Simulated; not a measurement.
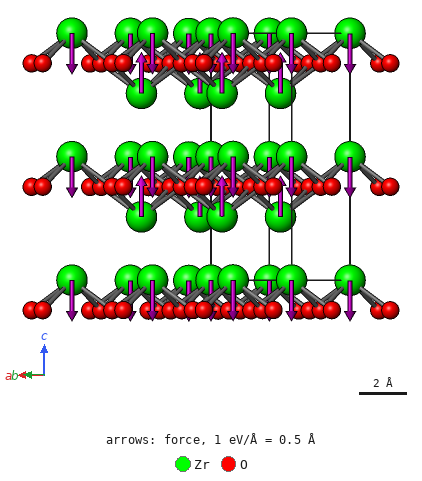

Starting geometry of solid ZrO (a generated structure, set up in Cmce) (coarse preliminary run) with the computed forces as purple arrows. Style: ball-and-stick. Shown: the cell of the calculation, repeated 2 × 2 × 1 with one cell outlined, from a free direction.

Case: Sn → Zr on all its sites, cell and atoms relaxed.

All numbers below come from DFT PBE+D3(BJ), scalar-relativistic, plane waves, PAW. Set-up: plane-wave cutoff 420 eV; k-point mesh 6 × 6 × 2; occupations gaussian; smearing width 0.1 eV; no spin polarisation; cell and atoms relaxed; force threshold 0.05 eV/Å; at most 60 steps.

Q: What follows when this structure is relaxed?

A: It isn't relaxed: the largest force vector, on Zr atoms, is 3.56 eV/Å. The atoms end up moving mostly along the starting forces (cosine between the two patterns 1.00). After 6 accepted moves (9 points after the start) the energy has fallen by 9.628 eV per cell of the calculation. Largest force component: 3.6 eV/Å at the start, 0.0054 eV/Å at the end. The pressure goes from −28.88 to 0.02 GPa. The line search rejected the trial step at point 4 of the run, counted from 0. The SCF was repeated twice at an unchanged geometry on a basis and grid sized afresh for the cell, which shifted the energy by 22.8 meV per cell of the calculation at most. The largest moves relative to the cell, 0.032 Å, are those of Zr atoms. By element the largest moves are Zr 0.032 Å, O 0.001 Å. The volume changes by −34.8 %, with a = b 4.264 → 3.601 Å (−15.5 %), c 10.578 → 9.671 Å (−8.6 %). Some distances before and after: Zr–Zr 3.965 → 3.426 Å, O–Zr 2.490 → 2.134 Å. Among the angles between lasting bonds that change: O–Zr–O 117.7° → 115.1°, Zr–O–Zr 117.7° → 115.1°. The space group, which depends on the tolerance, stays P4/nmm (No. 129).

The PBE+D3(BJ) cell relaxation behind this (8 atoms in its input) took 83 s on 2 threads of Arm Neoverse V2, with a peak memory of 0.5 GiB. The command was `dft run input.yaml --threads 2 --pin off --max-ram 5120MiB --backend cpu --events-out ev --progress --plain --runs-dir out`. The host was shared, so the time is rough. The program was a development build.
